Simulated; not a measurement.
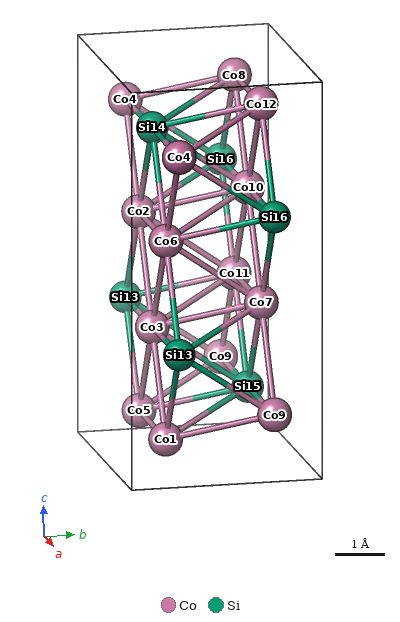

Figure 1. The structure (ball-and-stick view of the cell of the calculation, seen slightly off an axis; atoms are numbered from 1 in the order of the input). An atom can appear more than once, as a periodic image.

## Co₃Si: single-point calculation (part 1 of 2)

The run: single-point calculation of Co₃Si (16 atoms in the cell). Method and program: DFT r2SCAN, scalar-relativistic, plane waves, PAW.

The structure derives from a Materials Project entry. The run did not end well. It belongs to a series of runs on one base structure; here: the relaxed cell repeated 2 times. Figures and captions count atoms from 1; the log counts them from 0 in places.

**Log**
```
Engine: dft, x86_64-unknown-linux-gnu
Pseudopotentials: kind: paw
Pseudopotential: Co, paw, valence charge 17, recommended cutoff 500 eV (meta_gga), Co.paw
Pseudopotential: Si, paw, valence charge 4, recommended cutoff 500 eV (meta_gga), Si.paw
Functional definition: r2SCAN
  parameter k0 = 0.174
  parameter k1 = 0.065
  parameter a1 = 4.9479
  exchange = r2scan_x(k0 = k0, k1 = k1, a1 = a1)
  correlation = r2scan_c
Crystal: 16 atoms, lattice volume = 169.367 Å³
Basis set: ecut = 500 eV, 4285 PW (Γ), exchange–correlation on 144×120×256 points (64 copies of the dense FFT grid, shifted against one another)
Bands: 144, of which v1, the nominal top of the filled ones, is band 110 counted from 1 (109 counted from 0)
Symmetry: 16 space group operations
Space group: P63/mmc (ITA 194), of the structure as read, at distance tolerance 5.5e-5 Å
Magnetic group: BNS 194.263 (UNI 1493), of the structure as read, at distance tolerance 5.5e-5 Å
k-points: 90 of 400
Non-local potential: Co, projectors of the file, l = 0: 3, l = 1: 2, l = 2: 3, l = 3: 1
Non-local potential: Si, projectors of the file, l = 0: 2, l = 1: 2, l = 2: 2
PAW form: soft (Blöchl's): semilocal exchange-correlation on the pseudo side does not see the compensation charge
PAW frozen core: Co, regenerated for the run's functional (the file was generated under x = pbe(κ = 0.804, μ = 0.2195149727645171), c = pbe(β = 0.06672455060314922))
PAW frozen core: Si, regenerated for the run's functional (the file was generated under x = pbe(κ = 0.804, μ = 0.2195149727645171), c = pbe(β = 0.06672455060314922))
PAW one-centre angular grid: Co, 590 points (default); XC on 160 Gauss nodes
PAW one-centre angular grid: Si, 302 points (default); XC on 160 Gauss nodes
Initial density: superposition of atomic densities (chi_scale 0.1, normalization cell)
Starting moments: Σ|m| = 18.84 μB on 12 of 16 sites
Initial wavefunctions: pseudopotential atomic-orbital guess
Functional: x = r2scan, c = r2scan; τ floored in thin density (d = 2e-4 eV/Å³)
SCF iter   1: F=—  HF=-64125.574866 eV  |F-HF|=—  |Δ(HF+E_count)|=         —  Δρ=7.77e-2 (↑2.31e-2 ↓7.77e-2)  dr2=9.58e0  dr2_τ=1.26e-1  dr2_m=1.39e0  M=17.892 μB ∫|m|=19.443 μB  β_m=1.00  ethr=3.10e-3  ⟨swp⟩=5.5  Hψ=91253  notcnv=0  defer=113
Mixer restart at iter 1: flushing history
preconditioner: auto → Kerker (q_TF=auto, 2.850 Å⁻¹)  [metal: Δε(μ)=0.001 eV  Ē_g=8.053 eV  σ=0.150 eV  W_gap=0.00  n_scr=60 (ndim 8)  ℏωp=31.8 eV  f_vac=0.000  D(μ)=18.58/eV (n_scr^D=254)]
spin=Collinear: Kerker preconditioning applied to the charge; magnetization (m = ρ↑ − ρ↓) channel mixes plain (no charge-response kernel on spin).
SCF iter   2: F=—  HF=-64125.059916 eV  |F-HF|=—  |Δ(HF+E_count)|=   5.15e-1  Δρ=1.75e-2 (↑1.28e-2 ↓1.75e-2)  dr2=1.03e0  dr2_τ=7.07e-2  dr2_m=1.15e-1  M=17.676 μB ∫|m|=20.154 μB  β_m=1.00  ethr=3.10e-3  ⟨swp⟩=2.5  Hψ=42503  notcnv=0  defer=3334  κ⁻¹=1.0e0(r=1)
SCF iter   3: F=—  HF=-64129.933098 eV  |F-HF|=—  |Δ(HF+E_count)|=    4.87e0  Δρ=1.36e-2 (↑1.19e-2 ↓1.36e-2)  dr2=1.14e0  dr2_τ=3.75e-3  dr2_m=4.37e-3  M=17.411 μB ∫|m|=20.207 μB  β_m=1.00  ethr=4.68e-4  ⟨swp⟩=2.0  Hψ=29844  notcnv=0  defer=3364  κ⁻¹=1.7e-2(r=2)
SCF iter   4: F=—  HF=-64132.860440 eV  |F-HF|=—  |Δ(HF+E_count)|=    2.93e0  Δρ=1.20e-2 (↑1.09e-2 ↓1.20e-2)  dr2=1.05e0  dr2_τ=1.46e-3  dr2_m=3.49e-3  M=17.214 μB ∫|m|=20.066 μB  β_m=1.00  ethr=4.68e-4  ⟨swp⟩=2.2  Hψ=31175  notcnv=0  defer=3364  κ⁻¹=1.9e-3(r=3)
SCF iter   5: F=—  HF=-64137.355861 eV  |F-HF|=—  |Δ(HF+E_count)|=    4.50e0  Δρ=7.11e-3 (↑6.97e-3 ↓7.11e-3)  dr2=5.03e-1  dr2_τ=2.98e-3  dr2_m=2.31e-3  M=16.505 μB ∫|m|=19.532 μB  β_m=1.00  ethr=4.68e-4  ⟨swp⟩=2.9  Hψ=50825  notcnv=0  defer=3356  κ⁻¹=2.6e-4(r=4)
SCF iter   6: F=—  HF=-64137.263027 eV  |F-HF|=—  |Δ(HF+E_count)|=   9.28e-2  Δρ=6.36e-3 (↑6.36e-3 ↓3.44e-3)  dr2=6.04e-2  dr2_τ=4.26e-4  dr2_m=6.74e-3  M=16.075 μB ∫|m|=19.092 μB  β_m=1.00  ethr=2.29e-4  ⟨swp⟩=2.0  Hψ=41563  notcnv=0  defer=3439  κ⁻¹=1.4e-5(r=5)
SCF iter   7: F=—  HF=-64137.213668 eV  |F-HF|=—  |Δ(HF+E_count)|=         —  Δρ=6.48e-3 (↑6.19e-3 ↓6.48e-3)  dr2=2.11e-2  dr2_τ=1.17e-3  dr2_m=4.95e-2  M=15.552 μB ∫|m|=18.561 μB  β_m=1.00  ethr=2.74e-5  ⟨swp⟩=2.2  Hψ=38322  notcnv=0  defer=3438
Mixer restart at iter 7: flushing history
SCF iter   8: F=—  HF=-64137.312706 eV  |F-HF|=—  |Δ(HF+E_count)|=   9.90e-2  Δρ=8.63e-3 (↑6.80e-3 ↓8.63e-3)  dr2=2.39e-1  dr2_τ=6.69e-4  dr2_m=1.95e-3  M=15.727 μB ∫|m|=18.659 μB  β_m=1.00  ethr=2.27e-5  ⟨swp⟩=2.2  Hψ=46378  notcnv=0  defer=3430
SCF iter   9: F=—  HF=-64137.300863 eV  |F-HF|=—  |Δ(HF+E_count)|=   1.18e-2  Δρ=3.63e-3 (↑2.18e-3 ↓3.63e-3)  dr2=4.50e-2  dr2_τ=2.04e-3  dr2_m=9.47e-4  M=15.792 μB ∫|m|=18.716 μB  β_m=1.00  ethr=2.27e-5  ⟨swp⟩=2.6  Hψ=46448  notcnv=0  defer=3457  κ⁻¹=1.0e0(r=1)
SCF iter  10: F=—  HF=-64137.304760 eV  |F-HF|=—  |Δ(HF+E_count)|=   3.90e-3  Δρ=1.02e-3 (↑9.39e-4 ↓1.02e-3)  dr2=7.51e-3  dr2_τ=5.06e-5  dr2_m=1.69e-5  M=15.837 μB ∫|m|=18.758 μB  β_m=1.00  ethr=2.05e-5  ⟨swp⟩=2.2  Hψ=35161  notcnv=0  defer=3458  κ⁻¹=3.7e-2(r=2)
SCF iter  11: F=—  HF=-64137.303580 eV  |F-HF|=—  |Δ(HF+E_count)|=   1.18e-3  Δρ=6.61e-4 (↑6.55e-4 ↓6.61e-4)  dr2=2.98e-3  dr2_τ=4.94e-5  dr2_m=1.64e-6  M=15.849 μB ∫|m|=18.773 μB  β_m=1.00  ethr=3.42e-6  ⟨swp⟩=1.0  Hψ=25926  notcnv=0  defer=3458  κ⁻¹=1.3e-3(r=3)
SCF iter  12: F=—  HF=-64137.302123 eV  |F-HF|=—  |Δ(HF+E_count)|=   1.46e-3  Δρ=6.83e-4 (↑6.83e-4 ↓6.47e-4)  dr2=1.71e-3  dr2_τ=3.76e-6  dr2_m=1.69e-6  M=15.874 μB ∫|m|=18.809 μB  β_m=1.00  ethr=1.36e-6  ⟨swp⟩=2.0  Hψ=41531  notcnv=0  defer=3458  κ⁻¹=9.8e-5(r=4)
SCF iter  13: F=—  HF=-64137.302742 eV  |F-HF|=—  |Δ(HF+E_count)|=   6.19e-4  Δρ=4.54e-4 (↑4.31e-4 ↓4.54e-4)  dr2=7.92e-4  dr2_τ=2.11e-6  dr2_m=3.34e-7  M=15.864 μB ∫|m|=18.797 μB  β_m=1.00  ethr=7.75e-7  ⟨swp⟩=1.0  Hψ=26118  notcnv=0  defer=3458  κ⁻¹=9.7e-5(r=5)
SCF iter  14: F=—  HF=-64137.302883 eV  |F-HF|=—  |Δ(HF+E_count)|=   1.41e-4  Δρ=8.38e-5 (↑7.72e-5 ↓8.38e-5)  dr2=2.71e-5  dr2_τ=1.83e-7  dr2_m=1.19e-7  M=15.850 μB ∫|m|=18.781 μB  β_m=1.00  ethr=3.60e-7  ⟨swp⟩=2.4  Hψ=39934  notcnv=0  defer=3458  κ⁻¹=1.1e-5(r=6)
SCF iter  15: F=—  HF=-64137.302853 eV  |F-HF|=—  |Δ(HF+E_count)|=   3.00e-5  Δρ=4.78e-5 (↑4.54e-5 ↓4.78e-5)  dr2=5.22e-6  dr2_τ=1.10e-7  dr2_m=7.46e-8  M=15.848 μB ∫|m|=18.778 μB  β_m=1.00  ethr=1.23e-8  ⟨swp⟩=2.0  Hψ=42613  notcnv=0  defer=3458  κ⁻¹=4.6e-6(r=7)
SCF iter  16: F=—  HF=-64137.302866 eV  |F-HF|=—  |Δ(HF+E_count)|=   1.33e-5  Δρ=3.66e-5 (↑2.76e-5 ↓3.66e-5)  dr2=2.97e-6  dr2_τ=4.21e-8  dr2_m=4.62e-8  M=15.849 μB ∫|m|=18.779 μB  β_m=1.00  ethr=2.37e-9  ⟨swp⟩=2.1  Hψ=38215  notcnv=0  defer=3458  κ⁻¹=2.9e-6(r=8)
SCF iter  17: F=—  HF=-64137.302870 eV  |F-HF|=—  |Δ(HF+E_count)|=   4.08e-6  Δρ=1.65e-5 (↑1.65e-5 ↓1.54e-5)  dr2=9.04e-7  dr2_τ=3.03e-9  dr2_m=5.01e-9  M=15.850 μB ∫|m|=18.780 μB  β_m=1.00  ethr=1.35e-9  ⟨swp⟩=2.0  Hψ=45821  notcnv=0  defer=3458  κ⁻¹=6.1e-7(r=8)
SCF iter  18: F=—  HF=-64137.302869 eV  |F-HF|=—  |Δ(HF+E_count)|=   1.37e-6  Δρ=5.66e-6 (↑3.83e-6 ↓5.66e-6)  dr2=4.22e-8  dr2_τ=2.89e-9  dr2_m=1.36e-8  M=15.850 μB ∫|m|=18.780 μB  β_m=1.00  ethr=4.11e-10  ⟨swp⟩=2.4  Hψ=41738  notcnv=0  defer=3458  κ⁻¹=4.9e-7(r=8)
SCF iter  19: F=—  HF=-64137.302870 eV  |F-HF|=—  |Δ(HF+E_count)|=   7.55e-7  Δρ=3.74e-6 (↑2.29e-6 ↓3.74e-6)  dr2=1.48e-8  dr2_τ=1.34e-9  dr2_m=2.93e-9  M=15.850 μB ∫|m|=18.780 μB  β_m=1.00  ethr=1.92e-11  ⟨swp⟩=2.0  Hψ=39250  notcnv=0  defer=3458  κ⁻¹=3.4e-7(r=8)
SCF iter  20: F=—  HF=-64137.302870 eV  |F-HF|=—  |Δ(HF+E_count)|=   1.17e-7  Δρ=2.85e-6 (↑1.76e-6 ↓2.85e-6)  dr2=1.04e-8  dr2_τ=3.68e-10  dr2_m=9.59e-10  M=15.850 μB ∫|m|=18.780 μB  β_m=1.00  ethr=6.73e-12  ⟨swp⟩=2.2  Hψ=41503  notcnv=0  defer=3458  κ⁻¹=6.5e-7(r=8)
SCF iter  21: F=-64137.302870 eV  HF=-64137.302870 eV  |F-HF|=1.06e-8  |Δ(HF+E_count)|=   7.56e-8  Δρ=2.86e-6 (↑1.78e-6 ↓2.86e-6)  dr2=2.32e-8  dr2_τ=7.93e-11  dr2_m=7.69e-10  M=15.850 μB ∫|m|=18.780 μB  ethr=4.71e-12  ⟨swp⟩=7.5  Hψ=116839  notcnv=0
SCF 1 converged in 21 iterations: F = -64137.302870 eV  dr2 = 2.32e-8
  greatest PAW one-centre occupation: 1.004 electrons in one spin orbital (limit 2), on the Co atom at site 11 (counted from 0), in its partial waves of l = 1
Symmetry: 8 space group operations
k-points: 90 of 400 (time reversal used)
Initial density: read from a saved state, or passed on in memory by an earlier SCF of this step, an earlier step, the calling program or the single point that the run made first
Starting moments: Σ|m| = 18.84 μB on 12 of 16 sites; this step starts from the density that it was given
Initial wavefunctions: those read from a saved state, or passed on in memory by an earlier step or the calling program
iter 1 solved again at ethr=1.05e-11 eV; its pass at ethr=4.55e-7 eV (dr2=2.32e-8 eV) is discarded
SCF iter   1: F=—  HF=-64137.302870 eV  |F-HF|=—  |Δ(HF+E_count)|=         —  Δρ=2.86e-6 (↑1.78e-6 ↓2.86e-6)  dr2=2.32e-8  dr2_τ=7.89e-11  dr2_m=7.70e-10  M=15.850 μB ∫|m|=18.780 μB  ethr=1.05e-11  ⟨swp⟩=1.0  Hψ=98913  notcnv=0
preconditioner: auto → Kerker (q_TF=auto, 2.850 Å⁻¹)  [metal: Δε(μ)=0.005 eV  Ē_g=8.305 eV  σ=0.150 eV  W_gap=0.02  n_scr=60 (ndim 8)  ℏωp=31.8 eV  f_vac=0.001  D(μ)=10.82/eV (n_scr^D=116)]
spin=Collinear: Kerker preconditioning applied to the charge; magnetization (m = ρ↑ − ρ↓) channel mixes plain (no charge-response kernel on spin).
this state was not tested for a lower state beside it, because the mixer in use, unlike msr1, does not test its closes by its own steps (another_mixer; see scf.mixing.algorithm and scf.lower_state_search)
SCF converged after 21 iterations
Magnetization: 15.8498 μB (117.9249 up, 102.0751 down)
Absolute magnetization: 18.7878 μB (∫|ρ↑−ρ↓|, with the PAW one-centre terms)
Spin contamination: 0.4631 ħ² per cell (⟨S²⟩ above its minimum at these occupations)
Per-site moments (μB) at R_I (Å): [(1.4337585566394675, 0.9989577469969029), (1.4337585566394666, 0.9989577469969027), (1.4317983628116637, 0.9989577469969027), (1.4317983628116637, 0.9989577469969024), (1.4337585566394682, 0.9989577469969027), (1.4337585566394686, 0.9989577469969024), (1.4337585566394662, 0.998957746996903), (1.4337585566394662, 0.998957746996903), (1.4317983628116635, 0.998957746996903), (1.4317983628116633, 0.998957746996903), (1.4337585566394675, 0.998957746996903), (1.4337585566394677, 0.9989577469969034), (-0.08052896753406792, 1.0125100321114036), (-0.08052896753406719, 1.0125100321114033), (-0.08052896753406731, 1.0125100321114031), (-0.08052896753406762, 1.0125100321114036)]
Free energy (F): -64137.302870 eV
Harris-Foulkes:  -64137.302870 eV  (|F-HF|=1.06e-8)
Internal energy: -64137.181180 eV  (E = F + TS)
E sigma→0 (E₀):  -64137.242025 eV
Entropy (-TS):   -0.121690 eV (-7.606 meV/atom)
Fermi energy:    18.351560 eV
--- Per-component energies (eV) ---
  E_band       = -3130.424472
  E_kinetic    = 5650.456710
  E_local      = -38253.012975  (includes V_loc(G=0)·N_el)
  E_nonlocal   = 5589.447517
  E_hartree    = 16402.398766
  E_xc         = -2111.223714
  E_vxc        = -2980.575553  (∫ρ·V_xc dr)
  E_paw        = -20378.650312  (= ΣΔE_a)
  E_vpaw       = -6127.910313  (= ΣTr[D̂ρ^β])
  E_aug_tail   = 0.000423  (compensation charges beyond the density's cutoff)
  E_vtau       = 186.406707  (kinetic-family band-sum trace: ∫τ·v_τ [+ j·A + Jᵃ·Aᵃ] dr)
  E_ewald      = -31032.749389
  E_core_change = -3.848206  (= ΣΔE_core)
  E_smearing   = -0.121690  (= −TS)
  E_closure    = -0.000000  (closes the sum)
  Σ components = -64137.302870   (vs F -64137.302870, Δ=0.00e0)
--- Forces (eV/Å), atoms counted from 1 ---
  atom   1  Co    -0.00087144    -0.01140077     0.00000000
  atom   2  Co    -0.00087144    -0.01140077     0.00000000
  atom   3  Co     0.00698005     0.00402993     0.00000000
  atom   4  Co     0.00698005     0.00402993     0.00000000
  atom   5  Co    -0.01030908     0.00494569     0.00000000
  atom   6  Co    -0.01030908     0.00494569     0.00000000
  atom   7  Co     0.00087144     0.01140077    -0.00000000
  atom   8  Co     0.00087144     0.01140077     0.00000000
  atom   9  Co    -0.00698005    -0.00402993    -0.00000000
  atom  10  Co    -0.00698005    -0.00402993    -0.00000000
  atom  11  Co     0.01030908    -0.00494569    -0.00000000
  atom  12  Co     0.01030908    -0.00494569     0.00000000
  atom  13  Si    -0.00213249    -0.00123119     0.00000000
  atom  14  Si    -0.00213249    -0.00123119     0.00000000
  atom  15  Si     0.00213249     0.00123119    -0.00000000
  atom  16  Si     0.00213249     0.00123119    -0.00000000
  max |Σ_I F_I| component: 1.65e-17 eV/Å
--- Stress (GPa, compression-positive) ---
        0.111401       0.014002       0.000000
        0.014002       0.095233       0.000000
        0.000000       0.000000       0.003806
  P = ⅓ Tr σ = 0.0701 GPa (0.701 kbar)
--- Band table (eV; the first three rows and the last of 180) ---
```

The r2SCAN single point behind this (16 atoms in its input) was stopped at its time limit after 4.5 min of wall time on 2 threads of AMD EPYC 9R45 (Zen 5), with a peak memory of 4.1 GiB. Command: `dft run input.yaml --threads 2 --pin off --max-ram 5120MiB --backend cpu --events-out ev --progress --plain --runs-dir out`. The host was shared with other jobs. The program was a development build.
